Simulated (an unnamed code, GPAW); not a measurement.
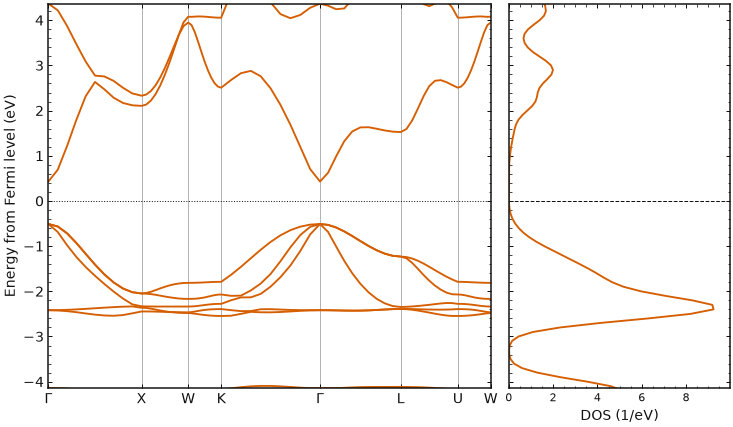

Band structure and density of states. Energies are counted from the Fermi level. The path runs straight from each named point to the next. The DOS curve is built from the levels of the k mesh with Gaussians 0.55 eV wide, which also blur the band edges; ripples of that width can come from the mesh.

Which system does the plot belong to?
A. LaSb, space group I4/mmm (No. 139), 2 atoms in the primitive cell, strain z of 0.02 (a = 4.589 Å, c = 6.620 Å (tetragonal axes)); PBEsol
B. fluorite-type AuAl$_{2}$, space group Fm-3m (No. 225), 3 atoms in the primitive cell (cubic a = 6.000 Å); LDA
C. zincblende CuI, space group F-43m (No. 216), 2 atoms in the primitive cell (cubic a = 6.063 Å); LDA

C. The bands leave a gap. The gap along this path is 0.94 eV and direct: both edges lie at Γ. Three bands meet at the valence-band top at Γ: it is triply degenerate (spin aside). The top valence band spans 1.5 eV and the lowest conduction band 3.5 eV. A face-centred cubic lattice: the path Γ–X–W–K–Γ–L–U–W runs through the special points of its Brillouin zone.

Level of theory: LDA, all-electron LAPW, no spin polarisation, no spin-orbit coupling, 8×8×8 k mesh, Fermi-Dirac smearing of 0.05 eV; code unnamed.

Spin-orbit coupling is left out, which matters for I. LDA, GGA and most meta-GGA functionals understate gaps. The cell is at −4 GPa in this functional.

Wall time of the runs: PBEsol band structure in the unnamed code (2 atoms), 6 s on 2 threads of Intel Xeon Platinum 8488C (Sapphire Rapids); LDA band structure in the unnamed code (2 atoms), 31 s on one thread of Arm Neoverse V1. The hosts were shared with other jobs. The unnamed code was a development build.
